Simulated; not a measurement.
SiRu

Input file:

```
crystal:
  lattice:
    - [2.91612407, 0.0, 0.0]
    - [0.0, 2.91612407, 0.0]
    - [0.0, 0.0, 2.91612407]
  atoms:
    - { symbol: Si, position: [0.5, 0.5, 0.5] }
    - { symbol: Ru, position: [0.0, 0.0, 0.0] }
basis:
  ecutwfc: 420
kpoints:
  mp_grid: { grid: [14, 14, 14] }
hamiltonian:
  xc: pbe
scf:
  occupations: { method: gaussian, width: 0.1 }
output:
  forces: true
  stress: true
  eigenvalues: true
  populations: true
  write_density: true
  write_potential: true
  elf: true
  volumetric_format: npy
```

Run with:

```sh
dft run input.yaml --threads 1 --pin off --max-ram 2560MiB --backend cpu --events-out ev --progress --plain --runs-dir out
```

Below, planes, directions and counts refer to the conventional cell (a = 2.92 Å, b = 2.92 Å, c = 2.92 Å, α = 90.00°, β = 90.00°, γ = 90.00°).

Space group Pm-3m; a cell that goes back to a database of computed crystals (as listed there, or changed since), not necessarily the ambient phase; computed pressure about 5 GPa in this cell; computed without spin polarisation.

Computed with DFT PBE, scalar-relativistic, plane waves, PAW.

What can the converged valence pseudo-density and electron localisation function tell about the bonding?

Si–Ru (2.53 Å): ρ is about 0.45 e/Å³ halfway; the ELF peaks at about 0.65 in the valence shell of Si, 0.9 Å from its nucleus, and is about 0.40 at the midpoint.

Does the calculation give a band gap?

It is gapless in this calculation (a metal or semimetal).

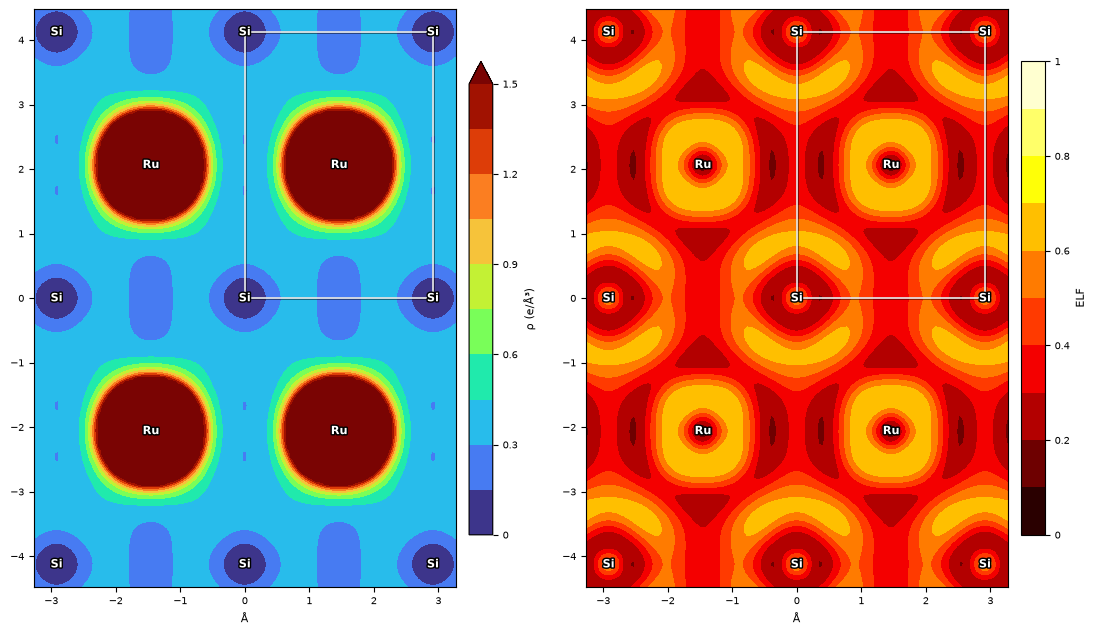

Computed valence pseudo-density and electron localisation function on the (011) plane of the conventional cell, in this order. 

Core electrons are frozen (PAW), and the valence fields are smoothed inside the atomic spheres.

Time and hardware: the PBE single point behind this (2 atoms in its input) took 2.6 s of wall time on one thread (processor not recorded). The program was a development build.
